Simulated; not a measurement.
# ZnCl2: the cost of one run

Program: an electronic-structure code. Level of theory: DFT PBE+D3(BJ), scalar-relativistic, plane waves, PAW. These are calculated values, not measurements.

The COD entry's cell or inner coordinates are ideal or old and differ from later refinements, so a difference from it is no clean test against experiment.

2 further runs of the same task are left out: 2 that didn't finish.

### Step 1. The structure to begin with

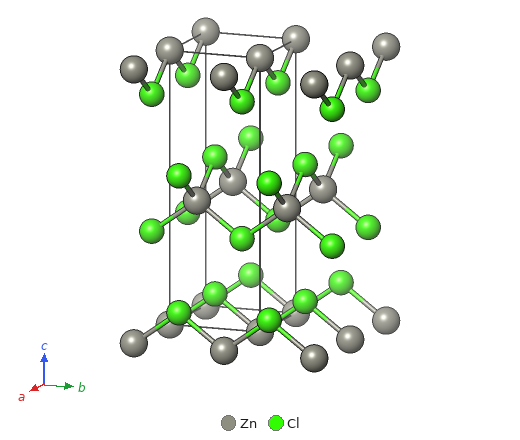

The starting structure, seen slightly off an axis (zinc grey, chlorine green). 2×2×1 cells are drawn. Atoms on the faces are drawn again on the opposite ones.

Coordinates:

```
CELL_PARAMETERS angstrom
3.70000 0.00000 0.00000
0.00000 3.70000 0.00000
0.00000 0.00000 10.67000
ATOMIC_POSITIONS crystal
Zn 0.00000 0.00000 0.00000
Zn 0.50000 0.50000 0.50000
Cl 0.00000 0.50000 0.12500
Cl 0.00000 0.50000 0.62500
Cl 0.50000 0.00000 0.37500
Cl 0.50000 0.00000 0.87500
```

No relaxation comes first: the listed cell is the starting point.

### Step 2. Zero of the scan

File input.yaml:

```yaml
crystal:
  lattice:
    - [3.7, 0.0, 0.0]
    - [0.0, 3.7, 0.0]
    - [0.0, 0.0, 10.67]
  atoms:
    - { symbol: Zn, position: [0.0, 0.0, 0.0] }
    - { symbol: Zn, position: [0.5, 0.5, 0.5] }
    - { symbol: Cl, position: [0.0, 0.5, 0.125] }
    - { symbol: Cl, position: [0.0, 0.5, 0.625] }
    - { symbol: Cl, position: [0.5, 0.0, 0.375] }
    - { symbol: Cl, position: [0.5, 0.0, 0.875] }
basis:
  ecutwfc: 420
kpoints:
  mp_grid: { grid: [6, 6, 2] }
hamiltonian:
  xc: pbe
  dispersion: d3bj
scf:
  occupations: { method: gaussian, width: 0.05 }
output:
  forces: true
  stress: true
  eigenvalues: true
  write_density: true
  write_potential: true
  elf: true
  volumetric_format: npy
```

On the command line:

```sh
$ dft run input.yaml --threads 2 --pin off --max-ram 2560MiB --backend cpu --events-out ev --progress --plain --runs-dir out
```

Q: Estimate wall time and peak memory on 2 threads of Arm Neoverse N1, shared host.

About 7.6 s, with a peak of 0.41 GiB.
